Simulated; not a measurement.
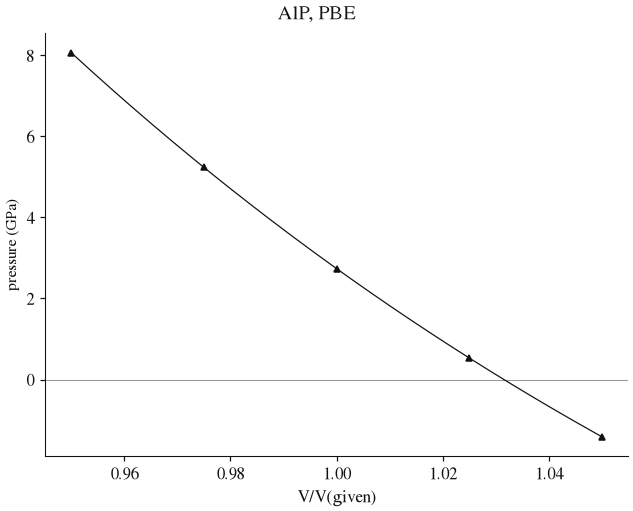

Computed with an electronic-structure code: periodic Kohn-Sham DFT of a crystal at fixed atoms, scaled to the stated factor times the given cell; pressure positive in compression. Level: PBE.

- method: frozen-core PAW
- relativity: scalar
- k mesh: 12×12×12
- occupations: Fermi–Dirac
- smearing width: 0.03 eV
- wave cutoff: 420 eV
- PAW set: soft_2

Cell as given: a = 3.854 Å, b = 3.854 Å, c = 3.854 Å, α = 60.00°, β = 60.00°, γ = 60.00°; 2 atoms.

**Figure.** Pressure against V/V(given) for AlP, space group F-43m (No. 216).

V(given) is 20.25 Å³/atom.

The pressure falls from 8.069 GPa at V/V(given) 0.950 to −1.414 GPa at 1.050, and changes sign near 1.032. The volume at zero pressure from a fit of the pressures is 20.9 Å³/atom. The bulk modulus from that fit is 82.5 GPa.

Input of one of the runs behind the figure:
```
crystal:
  lattice:
    - [0.0, 2.7255, 2.7255]
    - [2.7255, 0.0, 2.7255]
    - [2.7255, 2.7255, 0.0]
  atoms:
    - { symbol: Al, position: [0.0, 0.0, 0.0] }
    - { symbol: P, position: [0.75, 0.75, 0.75] }
kpoints:
  mp_grid: { grid: [12, 12, 12] }
  band_path:
    path:
      - [0.0, 0.0, 0.0]
      - [-0.5, -0.5, 0.0]
      - [-0.375, -0.375, 0.25]
      - [-0.375, 0.0, 0.375]
      - [0.0, 0.0, 0.0]
      - [0.0, 0.0, 0.5]
      - [-0.5, -0.25, 0.25]
      - [-0.5, -0.5, 0.0]
    npoints: 8
scf:
  occupations: { method: fermi_dirac, width: 0.03 }
hamiltonian:
  xc: pbe
  pseudopotentials: { kind: paw }
output:
  forces: true
  stress: true
  eigenvalues: true
  efg: { contact_densities: true }
  populations: true
  bader: true
  dos: { projected: true, de: 0.2, e_range: [-14, 8] }
```

Run times: 5 timed runs behind this (inputs of 2 atoms) took 3.6 to 24 s of wall time each (median 3.8 s), on one thread (processor not recorded). The program was a development build.
